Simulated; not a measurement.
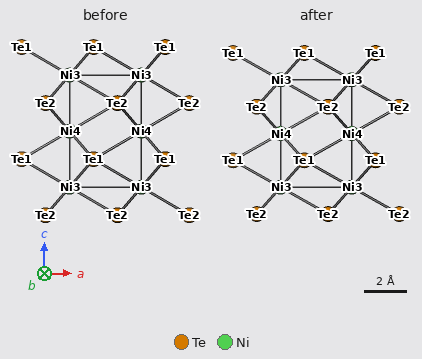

The structure of a crystal of NiTe (a generated structure, set up in P6_3/mmc) before (left) and after (right) a relaxation, at one scale.

A ball-and-stick model of the cell of the calculation, seen along the b axis.

Case: Pd → Ni on all its sites, cell and atoms relaxed.

Theory: DFT PBEsol, scalar-relativistic, plane waves, PAW. Settings: plane-wave cutoff 420 eV; k-point mesh 12 × 12 × 8; occupations gaussian; smearing width 0.1 eV; no spin polarisation; cell and atoms relaxed; force threshold 0.01 eV/Å; at most 60 steps.

### Describe what moved and what it gained.

Over 3 accepted moves (4 points after the start) the energy falls by 25.1 meV per atom. All forces vanish by symmetry, so only the cell relaxes. Pressure: −5.92 GPa at the start and 0.00 GPa at the end. The SCF was repeated once at an unchanged geometry on a basis and grid sized afresh for the cell, which shifted the energy by 0.3 meV per atom at most. The atoms keep their places relative to the cell (all moves are under 0.005 Å). The drawn cell changes as follows: a = b 4.004 → 3.971 Å (−0.8 %), c 5.411 → 5.181 Å (−4.2 %); the volume changes by −5.8 %. Among the contacts that change: Te1–Ni3 2.678 → 2.633 Å. The space group stays P6_3/mmc (No. 194).

Limits of the set-up: an element that often carries a moment was run without spin polarisation.

The PBEsol cell relaxation behind this (4 atoms in its input) took 98 s of wall time on one thread of Arm Neoverse V1, with a peak memory of 0.48 GiB. The command was `dft run input.yaml --threads 1 --pin off --max-ram 2560MiB --backend cpu --events-out ev --progress --plain --runs-dir out`. The host was shared, and the program was a development build.
